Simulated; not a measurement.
Band-structure calculation, with input and output: MoTe₂ (part 1 of 2)

MoTe₂ (P6₃/mmc, 6 atoms in the cell), computed with DFT, PBE, plane waves, PAW, no spin polarisation.

The structure derives from a Materials Project entry. The geometry comes from this level: r2scan-rvv10 (a point of a series of strains). It belongs to a series of runs on one base structure; here: hydrostatic strain +0.4%. Figures and captions count atoms from 1; the log counts them from 0 in places.

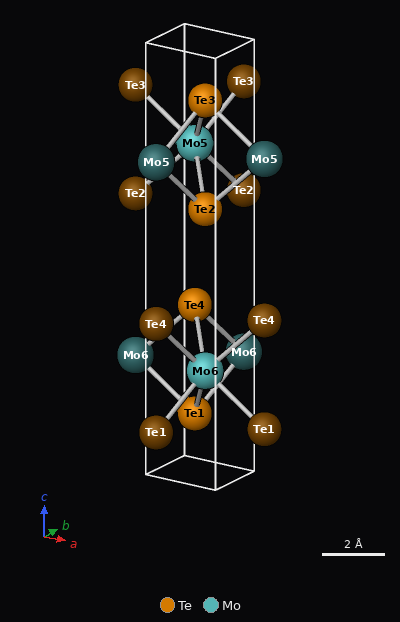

Figure 1. The input geometry (ball-and-stick view of the cell of the calculation, seen slightly off an axis; neighbours outside the cell are drawn fainter; atoms are numbered from 1 in the order of the input). Near neighbours in the crystal (not all of them lie inside the picture): Te has 3 Mo at 2.72 Å; Mo has 6 Te at 2.72 Å.

### Results in brief

```tsv
quantity	value
outcome	converged
space group (tolerance 0.01 Å)	P6₃/mmc (194)
electrons treated	92
free energy	−37833.4471 eV
Fermi energy	12.196 eV
gap on the k-point mesh	0.83 eV
pressure	1.43 GPa
largest force (length of the vector)	0.194 eV/Å
hardware	4 threads of Intel Xeon @ 2.70GHz, 189 GiB of memory available, shared host
wall time	8.1 s (CPU time 29 s)
peak memory	0.65 GiB
```

### Remarks

The program warns: the structure was made exactly symmetric. Spin-orbit coupling is left out, which matters for Te.

### Input file
```yaml
crystal:
  lattice:
    - [3.5552370845, 0.0, 0.0]
    - [-1.7776185423, 3.0789256317, 0.0]
    - [0.0, 0.0, 14.2287277742]
  atoms:
    - { symbol: Te, position: [0.3333333333, 0.6666666667, 0.1241587077] }
    - { symbol: Te, position: [0.6666666667, 0.3333333333, 0.624156578] }
    - { symbol: Te, position: [0.6666666667, 0.3333333333, 0.8758412923] }
    - { symbol: Te, position: [0.3333333333, 0.6666666667, 0.375843422] }
    - { symbol: Mo, position: [0.3333333333, 0.6666666667, 0.749998895] }
    - { symbol: Mo, position: [0.6666666667, 0.3333333333, 0.250001105] }
kpoints:
  mp_grid: { grid: [12, 12, 2] }
  band_path:
    path:
      - [0.0, 0.0, 0.0]
      - [0.5, 0.0, 0.0]
      - [0.3333333333, 0.3333333333, 0.0]
      - [0.0, 0.0, 0.5]
      - [0.5, 0.0, 0.5]
      - [0.3333333333, 0.3333333333, 0.5]
      - [0.197917, 0.195313, 0.0]
    npoints: 1
hamiltonian:
  xc: pbe
scf:
  occupations: { method: fermi_dirac, width: 0.02 }
  n_extra_bands: 5
output:
  forces: true
  stress: true
  eigenvalues: true
  write_density: true
  write_potential: true
  elf: true
  volumetric_format: npy
```

Launched with:
```bash
dft run input.yaml --threads 4 --pin off --max-ram 4608MiB --backend cpu --events-out ev --progress --plain --runs-dir out
```

### Output
```
Warning: the atoms were moved onto the symmetric positions of the space group found under crystal.symmetry.tolerance 1.0e-5 (fractional; no operation is sought that the atoms, as they stand in a round, miss by more than twice it, and no atom is moved by as much as it), and the run uses the moved positions. Before a round's move an operation carried an atom to 3.14e-5 Å from where it should land, the largest such distance. Atom 4 (counting from 0) moved farthest, by 1.57e-5 Å; the longest move in fractions of the cell, of whichever atom, is 0.11 of the tolerance, in 1 round. To run the atoms as typed, lower crystal.symmetry.tolerance until the operations that they miss are no longer found, or set crystal.symmetry.detect: false (a key that needs symmetry detection or time reversal refuses this as the deck is read). The positions used, in the order of the run's atom list: position: [0.3333333333333333, 0.6666666666666666, 0.12415764285000001]; position: [0.6666666666666666, 0.3333333333333333, 0.62415764285]; position: [0.6666666666666666, 0.3333333333333333, 0.8758423571499999]; position: [0.3333333333333333, 0.6666666666666666, 0.37584235715000003]; position: [0.3333333333333333, 0.6666666666666666, 0.75]; position: [0.6666666666666666, 0.3333333333333333, 0.25]; The lattice was moved too: crystal.lattice keeps the space group found at crystal.symmetry.tolerance 1.0e-5 only nearly: the operation that it misses by the most changes a squared length by the fraction 4.24e-11. The run uses the lattice that is a stretch of the typed one, with no rotation, onto the one that keeps every operation to a double's rounding (on a very oblique basis the stretch itself rounds by more); the deck's lattice vector that moved farthest moved by 3.94e-11 Å. To run the lattice as typed, set crystal.symmetry.detect: false, as for the atoms. crystal.lattice made exact, in Å and degrees: [[3.5552370845268335, 2.8867505510380962e-11, 0.0], [-1.7776185422884168, 3.0789256316623277, 0.0], [0.0, 0.0, 14.2287277742]]. Pasted over the deck's crystal.lattice, beside positions in fractional coordinates, it runs the same cell (given as lengths and angles, that cell in the form's own orientation, a rigid turn of the misfit's size from the one run here, for which a checkpoint.post_process_only pass over this run's state can be refused: where this run relaxes nothing, give such a pass this deck's own crystal.lattice, as typed; behind a relaxation, as crystal.lattice, the state's own cell, identity.cell in its checkpoint.json), and a matrix so pasted ends this notice, except on a very skew basis of the lattice, where the rounding of the pasted numbers themselves can read as a misfit: the cell is then moved again, and that move is told again. The lattice as run is in this notice's lattice.as_run_ang field (Run.prep()["deck_notices"] in Python, the deck_notice line of an events file, deck_notices of dft run --dry-run=json, or deck_notices in record.json in the deck's checkpoint.write directory).
scf.n_extra_bands = 5 over 46 filled bands (N_el = 92.0): the run solves 51 bands
Engine: dft, x86_64-unknown-linux-gnu
Pseudopotentials: kind: paw
Pseudopotential: Te, paw, valence charge 16, recommended cutoff 420 eV (normal), Te.paw
Pseudopotential: Mo, paw, valence charge 14, recommended cutoff 420 eV (normal), Mo.paw
Functional definition: PBE
  parameter kappa = 0.804
  parameter beta = 0.06672455060314922
  exchange = pbe_x(kappa = kappa, mu = beta*pi^2/3)
  correlation = pbe_c(beta = beta)
Crystal: 6 atoms, lattice volume = 155.752 Å³
Basis set: ecut = 420 eV, 2981 PW (Γ), exchange–correlation on 48×48×192 points (8 copies of the dense FFT grid, shifted against one another)
Bands: 51, of which v1, the nominal top of the filled ones, is band 46 counted from 1 (45 counted from 0)
Symmetry: 24 space group operations
Space group: P63/mmc (ITA 194), of the structure as read, at distance tolerance 5.4e-5 Å
k-points: 38 of 288
Non-local potential: Te, projectors of the file, l = 0: 2, l = 1: 2, l = 2: 2, l = 3: 2
Non-local potential: Mo, projectors of the file, l = 0: 3, l = 1: 2, l = 2: 2, l = 3: 1
PAW form: soft (Blöchl's): semilocal exchange-correlation on the pseudo side does not see the compensation charge
PAW one-centre angular grid: Te, 590 points (default); XC on 64 Gauss nodes
PAW one-centre angular grid: Mo, 590 points (default); XC on 64 Gauss nodes
Initial density: superposition of atomic densities (neutral atoms: chi_scale 0, normalization atom), corrected by the library's trained network
Initial wavefunctions: pseudopotential atomic-orbital guess
Functional: x = pbe(κ = 0.804, μ = 0.2195149727645171), c = pbe(β = 0.06672455060314922)
SCF iter   1: F=—  HF=-37833.434423 eV  |F-HF|=—  |Δ(HF+E_count)|=         —  Δρ=4.11e-3  dr2=7.78e-3  ethr=1.77e-3  ⟨swp⟩=6.8  Hψ=7484  notcnv=0
preconditioner: auto → Resta (q_TF=auto, 2.499 Å⁻¹)  ε∞=9.3  [insulator: Δε(μ)=0.837 eV  Ē_g=6.198 eV  σ=0.020 eV  W_gap=1.00  n_scr=52 (ndim 8)  ℏωp=17.9 eV  f_vac=0.032  D(μ)=0.00/eV (n_scr^D=0)  ε∞_Penn≈9.3]
SCF iter   2: F=—  HF=-37833.442721 eV  |F-HF|=—  |Δ(HF+E_count)|=   8.30e-3  Δρ=2.42e-3  dr2=2.82e-3  ethr=8.45e-6  ⟨swp⟩=2.1  Hψ=3197  notcnv=0  defer=33
SCF iter   3: F=—  HF=-37833.447022 eV  |F-HF|=—  |Δ(HF+E_count)|=   4.30e-3  Δρ=1.71e-4  dr2=4.01e-5  ethr=3.07e-6  ⟨swp⟩=2.0  Hψ=2746  notcnv=0  defer=33
SCF iter   4: F=—  HF=-37833.447068 eV  |F-HF|=—  |Δ(HF+E_count)|=   4.62e-5  Δρ=8.80e-5  dr2=1.63e-5  ethr=4.35e-8  ⟨swp⟩=2.9  Hψ=3600  notcnv=0  defer=33
SCF iter   5: F=—  HF=-37833.447089 eV  |F-HF|=—  |Δ(HF+E_count)|=   2.06e-5  Δρ=5.99e-5  dr2=1.36e-5  ethr=1.77e-8  ⟨swp⟩=2.0  Hψ=2538  notcnv=0  defer=33
SCF iter   6: F=—  HF=-37833.447093 eV  |F-HF|=—  |Δ(HF+E_count)|=   4.06e-6  Δρ=1.58e-5  dr2=5.59e-7  ethr=1.47e-8  ⟨swp⟩=2.0  Hψ=2443  notcnv=0  defer=33
SCF iter   7: F=-37833.447094 eV  HF=-37833.447094 eV  |F-HF|=4.65e-8  |Δ(HF+E_count)|=   6.40e-7  Δρ=5.12e-6  dr2=5.71e-8  ethr=1.09e-10  ⟨swp⟩=13.0  Hψ=13777  notcnv=0
SCF 1 converged in 7 iterations: F = -37833.447094 eV  dr2 = 5.71e-8
  greatest PAW one-centre occupation: 0.998 electrons in one spin orbital (limit 2), on the Mo atom at site 5 (counted from 0), in its partial waves of l = 0
NSCF: frozen V_eff on 7 k-points
SCF converged after 7 iterations
Free energy (F): -37833.447094 eV
Harris-Foulkes:  -37833.447094 eV  (|F-HF|=4.65e-8)
Internal energy: -37833.447094 eV  (E = F + TS)
E sigma→0 (E₀):  -37833.447094 eV
Fermi energy:    12.195616 eV
--- Per-component energies (eV) ---
  E_band       = -1203.023386
  E_kinetic    = 1607.585424
  E_local      = -7860.573529  (includes V_loc(G=0)·N_el)
  E_nonlocal   = -952.679471
  E_hartree    = 4344.496814
  E_xc         = -865.065931
  E_vxc        = -875.969352  (∫ρ·V_xc dr)
  E_paw        = -25053.903190  (= ΣΔE_a)
  E_vpaw       = -1810.384445  (= ΣTr[D̂ρ^β])
  E_aug_tail   = -0.000630  (compensation charges beyond the density's cutoff)
  E_ewald      = -9053.306581
  E_smearing   = -0.000000  (= −TS)
  E_closure    = -0.000000  (closes the sum)
  Σ components = -37833.447094   (vs F -37833.447094, Δ=0.00e0)
--- Forces (eV/Å), atoms counted from 1 ---
  atom   1  Te     0.00000000    -0.00000000    -0.19444462
  atom   2  Te    -0.00000000     0.00000000    -0.19444462
  atom   3  Te    -0.00000000     0.00000000     0.19444462
  atom   4  Te     0.00000000    -0.00000000     0.19444462
  atom   5  Mo     0.00000000    -0.00000000    -0.00000000
  atom   6  Mo    -0.00000000     0.00000000     0.00000000
  max |Σ_I F_I| component: 2.78e-17 eV/Å
--- Stress (GPa, compression-positive) ---
        0.893975      -0.000000      -0.000000
       -0.000000       0.893975      -0.000000
       -0.000000      -0.000000       2.502150
  P = ⅓ Tr σ = 1.4300 GPa (14.300 kbar)
--- Band table (eV; the first three rows and the last of 38) ---
  k-point 0: bands = ["-49.0276", "-49.0276", "-24.8740", "-24.8740", "-24.8738", "-24.8738", "-24.8622", "-24.8622", "-24.8621", "-24.8621", "-24.8089", "-24.8089", "-24.8080", "-24.8080", "-24.7979", "-24.7979", "-24.7971", "-24.7971", "-24.7864", "-24.7854", "-24.7767", "-24.7757", "-23.1709", "-23.1708", "-23.0520", "-23.0520", "-23.0520", "-23.0520", "-1.0657", "-0.8253", "-0.1701", "0.2156", "6.1231", "7.2130", "8.9537", "9.9326", "9.9326", "9.9447", "9.9447", "10.7158", "10.7158", "10.7431", "10.7431", "10.8869", "11.3873", "11.8056", "14.6320", "14.6320", "14.7308", "14.7308", "14.8749"]
  k-point 1: bands = ["-49.0276", "-49.0276", "-24.8739", "-24.8739", "-24.8739", "-24.8739", "-24.8622", "-24.8622", "-24.8622", "-24.8622", "-24.8085", "-24.8085", "-24.8085", "-24.8085", "-24.7974", "-24.7974", "-24.7974", "-24.7974", "-24.7859", "-24.7859", "-24.7762", "-24.7762", "-23.1709", "-23.1709", "-23.0520", "-23.0520", "-23.0520", "-23.0520", "-0.9668", "-0.9668", "0.0418", "0.0418", "6.5582", "6.5582", "9.9014", "9.9014", "9.9386", "9.9386", "9.9386", "9.9386", "10.7295", "10.7295", "10.7295", "10.7295", "11.7076", "11.7076", "14.6647", "14.6647", "14.6647", "14.6647", "14.9882"]
  k-point 2: bands = ["-49.0270", "-49.0270", "-24.8733", "-24.8731", "-24.8726", "-24.8724", "-24.8633", "-24.8631", "-24.8610", "-24.8609", "-24.8095", "-24.8091", "-24.8086", "-24.8083", "-24.7996", "-24.7989", "-24.7980", "-24.7972", "-24.7858", "-24.7849", "-24.7760", "-24.7750", "-23.1665", "-23.1665", "-23.0607", "-23.0607", "-23.0536", "-23.0536", "-0.9715", "-0.7322", "-0.1020", "0.2763", "6.2282", "7.3130", "8.8898", "9.7171", "9.7374", "10.0074", "10.0245", "10.3537", "10.5865", "10.6194", "10.7345", "10.9066", "11.5868", "11.7102", "14.2918", "14.3597", "14.4509", "14.5313", "14.6546"]
  k-point 37: bands = ["-49.0187", "-49.0187", "-24.8775", "-24.8775", "-24.8572", "-24.8572", "-24.8515", "-24.8515", "-24.8511", "-24.8511", "-24.8272", "-24.8272", "-24.8150", "-24.8150", "-24.8027", "-24.8027", "-24.8025", "-24.8025", "-24.7796", "-24.7796", "-24.7650", "-24.7650", "-23.1583", "-23.1583", "-23.1159", "-23.1159", "-23.0988", "-23.0988", "1.2725", "1.2725", "1.5219", "1.5219", "7.1383", "7.1383", "7.2769", "7.2769", "7.8668", "7.8668", "8.3363", "8.3363", "9.0475", "9.0475", "9.8971", "9.8971", "11.6066", "11.6066", "12.6950", "12.6950", "13.5101", "13.5101", "14.1276"]
```
